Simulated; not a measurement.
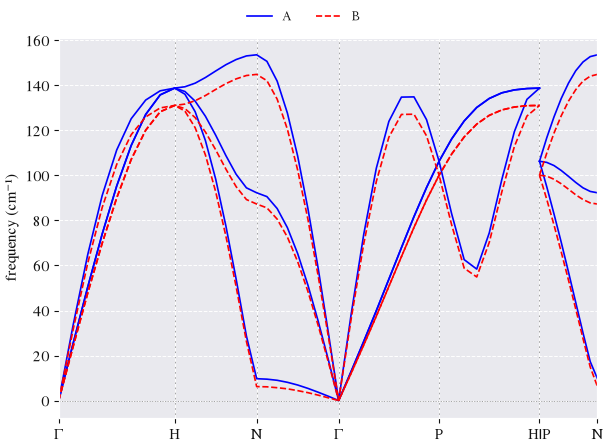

The figure compares two calculations of the phonon dispersion along Γ–H–N–Γ–P–H|P–N. The first is for Au, space group Im-3m (No. 229).

Cell as given: a = 2.809 Å, b = 2.809 Å, c = 2.809 Å, α = 109.47°, β = 109.47°, γ = 109.47°; 1 atom.

How it was computed, with an electronic-structure code: harmonic phonon frequencies at points of high symmetry, interpolated from the force constants of a q mesh with the long-range term in polar insulators, imaginary frequencies are negative; plane waves with PAW datasets, Γ-centred k mesh. Level: PBEsol, no spin polarisation.

```tsv
setting	value
wave cutoff	420 eV
k mesh	20×20×20
occupations	Fermi–Dirac
smearing width	0.15 eV
pressure	0 GPa
phonon method	linear response
q mesh	2×2×2
```

In the second, the cell is expanded by 2.0 % in volume, to 17.40 Å³/atom.

> Which of A and B is the second calculation, and what did the change do?

B. The highest frequency on the path falls from 153.6 to 144.9 cm⁻¹ (−5.7 %) and the lowest frequency at P falls from 106.3 to 100.1 cm⁻¹ (−5.8 %). The shift of the highest frequency on the path amounts to a Grüneisen parameter of 2.94.

For both, limits of the calculation: levels loosely converged; metal sensitive to the k mesh.

Cost: of two timed runs behind this (PBEsol phonon), the shorter needed 34 s of wall time and the longer 37 s, on one thread of AMD EPYC 9R45 (Zen 5). Launch command: `dft run input.yaml --threads 1 --pin off --max-ram 3072MiB --backend cpu --events-out ev --progress --plain --runs-dir out`. The hosts were shared with other jobs. The program was a development build.
